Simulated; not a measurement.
A series of calculations on P

**1. Relaxation**

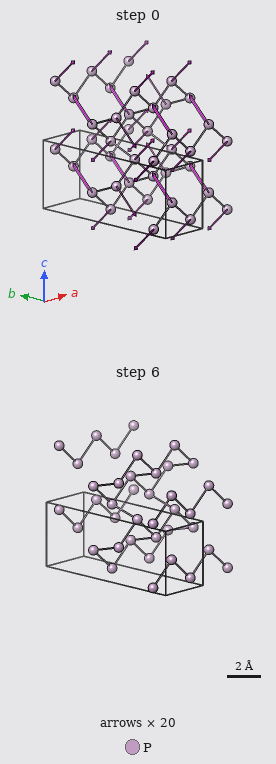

The structure of solid P (set up in Cmce) (coarse preliminary run) before (top) and after (bottom) a relaxation, at one scale. The purple arrows give the displacements (the part carried along by the change of the cell is left out), 20 times their true length.

The picture is a ball-and-stick view of the conventional cell (2 times the calculation's cell), repeated 2 × 1 × 2 with one cell outlined, seen from a free direction. Lengths and directions refer to the drawn axes.

Computed with DFT PBEsol, scalar-relativistic, plane waves, PAW. Set-up: plane-wave cutoff 420 eV; k-point mesh 6 × 6 × 4; occupations gaussian; smearing width 0.1 eV; no spin polarisation; cell and atoms relaxed; force threshold 0.05 eV/Å; at most 80 steps.

### What changed between the two?

The largest moves relative to the cell, 0.12 Å, are those of P atoms. Cell: a 3.310 → 3.353 Å (+1.3 %), b 10.500 → 10.206 Å (−2.8 %), c 4.380 → 4.115 Å (−6.0 %). Volume −7.5 %. Near-neighbour distances that change, for instance: P–P 2.169 → 2.238 Å, P–P 2.204 → 2.246 Å. Among the angles between lasting bonds that change: P–P–P 103.4° → 99.8°, P–P–P 99.5° → 97.0°. The space group stays Cmce (No. 64). After 5 accepted moves (6 points after the start) the energy has fallen by 0.147 eV per cell of the calculation. The largest force component goes from 0.82 to 0.0091 eV/Å. The pressure goes from 3.35 to −0.05 GPa. The SCF was repeated once at an unchanged geometry on a basis and grid sized afresh for the cell, which shifted the energy by 0.6 meV per cell of the calculation at most.

**2. Relaxation**

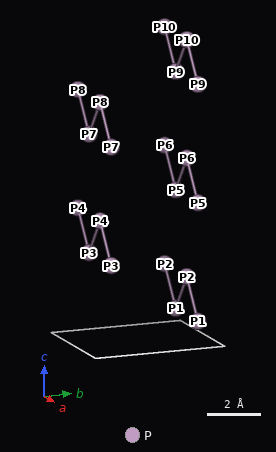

This is the input geometry for a relaxation of a slab of composition P (cut from the Cmce phase). Style: ball-and-stick. Shown: the 2 × 1 repeat of the cell, outlined in the plane, without the vacuum, slightly off an axis.

Case: (0 0 1) slab, atoms relaxed. The slab is the (0 0 1) face of P.

Theory: DFT r2SCAN, scalar-relativistic, plane waves, PAW.

Input file:
```yaml
crystal:
  lattice:
    - [3.299601043, 0.0, 0.0]
    - [-1.6498005215, 5.5099545124, 0.0]
    - [0.0, 0.0, 25.5824587401]
  atoms:
    - { symbol: P, position: [0.9045717845, 0.809143569, 0.2931696314] }
    - { symbol: P, position: [0.4045717845, 0.809143569, 0.35070378] }
    - { symbol: P, position: [0.5954282155, 0.190856431, 0.3822012786] }
    - { symbol: P, position: [0.0954282155, 0.190856431, 0.4397354271] }
    - { symbol: P, position: [0.9045717845, 0.809143569, 0.4712329257] }
    - { symbol: P, position: [0.4045717845, 0.809143569, 0.5287670743] }
    - { symbol: P, position: [0.5954282155, 0.190856431, 0.5602645729] }
    - { symbol: P, position: [0.0954282155, 0.190856431, 0.6177987214] }
    - { symbol: P, position: [0.9045717845, 0.809143569, 0.64929622] }
    - { symbol: P, position: [0.4045717845, 0.809143569, 0.7068303686] }
basis:
  ecutwfc: 500
kpoints:
  mp_grid: { grid: [11, 7, 1] }
hamiltonian:
  xc: r2scan
scf:
  occupations: { method: gaussian, width: 0.05 }
output:
  forces: true
  eigenvalues: true
  write_density: true
  write_potential: true
  elf: true
  volumetric_format: npy
relax:
  adjacent_minimum: "off"
  f_tol: 0.02
  max_steps: 60
efield:
  axis: 3
  dipole_correction: true
  ramp_width: 0.04
```

Command:
```bash
dft run input.yaml --threads 1 --pin off --max-ram 2560MiB --backend cpu --events-out ev --progress --plain --runs-dir out
```

**Predict the outcome.**

Over 6 geometry steps the energy falls by 0.188 eV per cell of the calculation. The largest force component goes from 1.4 to 0.0072 eV/Å. The largest moves relative to the structure's centre, 0.28 Å, are those of P1 and P10. P10 goes at 37° to the normal (−c side). The lattice vectors keep their values. Among the contacts that change: P1–P2 2.211 → 2.137 Å, P4–P5 2.252 → 2.245 Å, P5–P6 2.211 → 2.217 Å, P3–P4 2.211 → 2.205 Å. Bond angles that change, for instance: P2–P1–P2 96.5° → 101.0°, P1–P2–P3 103.8° → 107.6°. The run took 18 min on 1 thread of Arm Neoverse V2 (shared host), peak memory 1.8 GiB.

Step by step:

```
step  E − E(0), meV/atom  largest force component, eV/Å
   0                0.00                         1.4392
   1              -15.37                         0.3708
   2              -17.34                         0.1103
   3              -18.08                         0.1615
   4              -18.65                         0.0464
   5              -18.76                         0.0078
   6              -18.78                         0.0072
```

The end point in the same view:

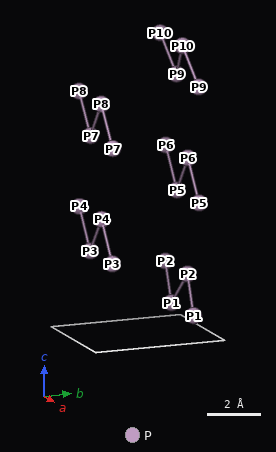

**3. A change**

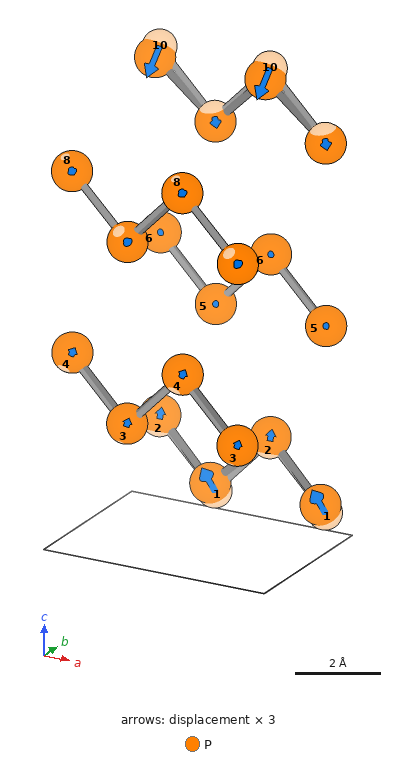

A (0 0 1) slab of P as cut from the relaxed bulk, drawn pale, and a changed version of it, drawn solid. The blue arrows show how the atoms are displaced, magnified 3 times. Style: ball-and-stick. Shown: the 2 × 1 repeat of the cell, outlined in the plane, without the vacuum, slightly off an axis.

Computed with DFT r2SCAN, scalar-relativistic, plane waves, PAW. Set-up: plane-wave cutoff 500 eV; occupations gaussian; no spin polarisation. The k-mesh is chosen for each cell (12×12×8, 11×7×1). Smearing widths differ between the runs.

> What was done to the structure, and with what result?

The atoms of the slab are relaxed at the bulk's in-plane cell. The surface energy (mean of the two faces) falls from 0.87 to 0.79 J/m². The top spacing, between the P and P planes, goes from 1.47 to 1.34 Å (−8.7 %), the bottom one (P to P) from 1.47 to 1.34 Å (−8.7 %). The cell doesn't change. The largest moves relative to the structure's centre, 0.28 Å, are those of P atoms. Among the bonded contacts that change: P–P 2.211 → 2.137 to 2.217 Å, P–P 2.252 → 2.245 to 2.253 Å.
